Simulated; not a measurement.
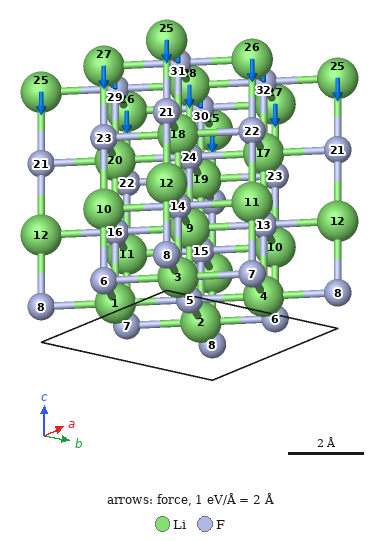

Starting geometry of a slab of composition LiF (cut from the Fm-3m phase) with the computed forces as blue arrows. Style: ball-and-stick. Shown: the cell of the calculation, outlined in the plane, without the vacuum, from a free direction.

Case: clean slab, lower half held. The slab is the (1 0 0) face of LiF. 16 atoms are held fixed.

Computed with DFT PBE+D3(BJ), scalar-relativistic, plane waves, PAW.

Input file:
```yaml
crystal:
  lattice:
    - [5.6574267976, 0.0, 0.0]
    - [0.0, 5.6574267976, 0.0]
    - [0.0, 0.0, 23.000607279]
  atoms:
    - { symbol: Li, position: [0.25, 0.25, 0.3695554599] }
    - { symbol: Li, position: [0.25, 0.75, 0.3695554599] }
    - { symbol: Li, position: [0.75, 0.25, 0.3695554599] }
    - { symbol: Li, position: [0.75, 0.75, 0.3695554599] }
    - { symbol: F, position: [0.5, 0.5, 0.3695554599] }
    - { symbol: F, position: [0.5, 0.0, 0.3695554599] }
    - { symbol: F, position: [0.0, 0.5, 0.3695554599] }
    - { symbol: F, position: [0.0, 0.0, 0.3695554599] }
    - { symbol: Li, position: [0.5, 0.5, 0.4565184866] }
    - { symbol: Li, position: [0.5, 0.0, 0.4565184866] }
    - { symbol: Li, position: [0.0, 0.5, 0.4565184866] }
    - { symbol: Li, position: [0.0, 0.0, 0.4565184866] }
    - { symbol: F, position: [0.75, 0.75, 0.4565184866] }
    - { symbol: F, position: [0.75, 0.25, 0.4565184866] }
    - { symbol: F, position: [0.25, 0.75, 0.4565184866] }
    - { symbol: F, position: [0.25, 0.25, 0.4565184866] }
    - { symbol: Li, position: [0.75, 0.75, 0.5434815134] }
    - { symbol: Li, position: [0.75, 0.25, 0.5434815134] }
    - { symbol: Li, position: [0.25, 0.75, 0.5434815134] }
    - { symbol: Li, position: [0.25, 0.25, 0.5434815134] }
    - { symbol: F, position: [0.0, 0.0, 0.5434815134] }
    - { symbol: F, position: [0.0, 0.5, 0.5434815134] }
    - { symbol: F, position: [0.5, 0.0, 0.5434815134] }
    - { symbol: F, position: [0.5, 0.5, 0.5434815134] }
    - { symbol: Li, position: [0.0, 0.0, 0.6304445401] }
    - { symbol: Li, position: [0.0, 0.5, 0.6304445401] }
    - { symbol: Li, position: [0.5, 0.0, 0.6304445401] }
    - { symbol: Li, position: [0.5, 0.5, 0.6304445401] }
    - { symbol: F, position: [0.25, 0.25, 0.6304445401] }
    - { symbol: F, position: [0.25, 0.75, 0.6304445401] }
    - { symbol: F, position: [0.75, 0.25, 0.6304445401] }
    - { symbol: F, position: [0.75, 0.75, 0.6304445401] }
basis:
  ecutwfc: 420
kpoints:
  mp_grid: { grid: [5, 5, 1] }
hamiltonian:
  xc: pbe
  dispersion: d3bj
scf:
  occupations: { method: gaussian, width: 0.05 }
output:
  forces: true
  eigenvalues: true
  write_density: true
  write_potential: true
  elf: true
  volumetric_format: npy
relax:
  adjacent_minimum: "off"
  f_tol: 0.03
  max_steps: 70
  constraints: [{ sites: [0, 1, 2, 3, 4, 5, 6, 7, 8, 9, 10, 11, 12, 13, 14, 15] }]
efield:
  axis: 3
  dipole_correction: true
  ramp_width: 0.04
```

Command:
```bash
dft run input.yaml --threads 4 --pin off --max-ram 12288MiB --backend cpu --events-out ev --progress --plain --runs-dir out
```

Q: What follows when this structure is relaxed?

A: It isn't relaxed: the largest force vector, on F atoms, is 0.39 eV/Å. The atoms end up moving mostly along the starting forces (cosine between the two patterns 0.94). The largest moves, 0.048 Å, are those of F29, F30, F31 and F32. F29 goes along the normal (+c). Largest moves by element: F 0.048 Å, Li 0.025 Å. The cell doesn't change. Some distances before and after: Li17–F32 2.000 → 2.036 Å, F21–Li25 2.000 → 1.974 Å, F13–Li17 2.000 → 2.013 Å. Among the angles between lasting bonds that change: Li25–F30–Li28 180.0° → 175.8°, F29–Li27–F32 180.0° → 175.8°, F23–Li27–F29 90.0° → 92.1°. The energy falls by 54.0 meV per cell of the calculation in 2 geometry steps. Largest force component left free by the constraints: 0.39 eV/Å at the start, 0.03 eV/Å at the end. The run took about 100 core-seconds on a shared host.
